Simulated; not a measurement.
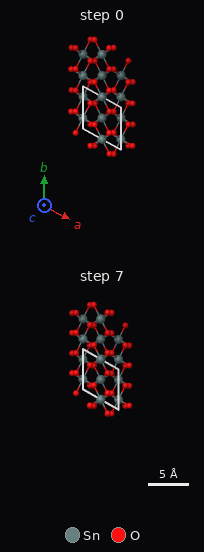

The structure of crystalline SnO2 (set up in Imma) before (top) and after (bottom) a relaxation, at one scale.

A ball-and-stick model of the cell of the calculation, repeated 1 × 2 × 1 with one cell outlined, seen along the c axis.

The run lets cell and atoms move.

The calculation used Kohn-Sham DFT of a periodic cell, LDA, built-in PAW.

The input:
```yaml
crystal:
  lattice:
    - [-3.248897, 3.41447, 3.414021]
    - [3.248897, -3.41447, 3.414021]
    - [3.248897, 3.41447, -3.414021]
  atoms:
    - { symbol: Sn, position: [0.5, 0.0, 0.0] }
    - { symbol: Sn, position: [0.5, 0.5, 0.5] }
    - { symbol: Sn, position: [0.003599, 0.753599, 0.25] }
    - { symbol: Sn, position: [0.996401, 0.246401, 0.75] }
    - { symbol: O, position: [0.806496, 0.803774, 0.497278] }
    - { symbol: O, position: [0.806496, 0.309218, 0.002722] }
    - { symbol: O, position: [0.302435, 0.24594, 0.056495] }
    - { symbol: O, position: [0.689445, 0.24594, 0.443505] }
    - { symbol: O, position: [0.310555, 0.75406, 0.556495] }
    - { symbol: O, position: [0.193504, 0.690782, 0.997278] }
    - { symbol: O, position: [0.697565, 0.75406, 0.943505] }
    - { symbol: O, position: [0.193504, 0.196226, 0.502722] }
hamiltonian:
  xc: lda
  pseudopotentials: { kind: paw }
kpoints:
  mp_grid: { grid: [5, 5, 5] }
scf:
  occupations: { method: fermi_dirac, width: 0.05 }
output:
  forces: true
  stress: true
  eigenvalues: true
relax:
  f_tol: 0.01
  max_steps: 40
  cell: { stress_tol: 0.05, p_target: 30.0 }
```

Run as
```bash
dft run input.yaml --threads 4 --pin off --max-ram 11264MiB --backend cpu --events-out ev --progress --plain --runs-dir out
```

### What changed between the two?

After 5 accepted moves (7 points after the start) the energy has risen by 0.909 eV per cell of the calculation. With the target pressure of 30 GPa, the enthalpy E + pV changes by −3.620 eV per cell of the calculation. The largest force component goes from 0.14 to 0.0012 eV/Å. The pressure goes from −11.45 to 30.00 GPa. The SCF was repeated twice at an unchanged geometry on a basis and grid sized afresh for the cell, which shifted the energy by 82.9 meV per cell of the calculation at most. The largest moves relative to the cell, 0.024 Å, are those of O atoms. Largest moves by element: O 0.024 Å, Sn 0.020 Å. The volume changes by −16.0 %, with a = b = c 5.820 → 5.489 Å (−5.7 %), α 112.1° → 110.6°, β 108.2° → 108.9°, γ 108.2° → 108.9°. Some distances before and after: O–Sn 2.093 → 1.949 Å, O–Sn 2.096 → 1.996 Å. Bond angles that change, for instance: O–Sn–O 100.1° → 102.8°. The space group (tolerance 0.01 Å) goes from Imma (No. 74) to P4_2/mnm (No. 136). The run took 33 s on 4 threads of Arm Neoverse V2, with other jobs on the host, peak memory 0.64 GiB.
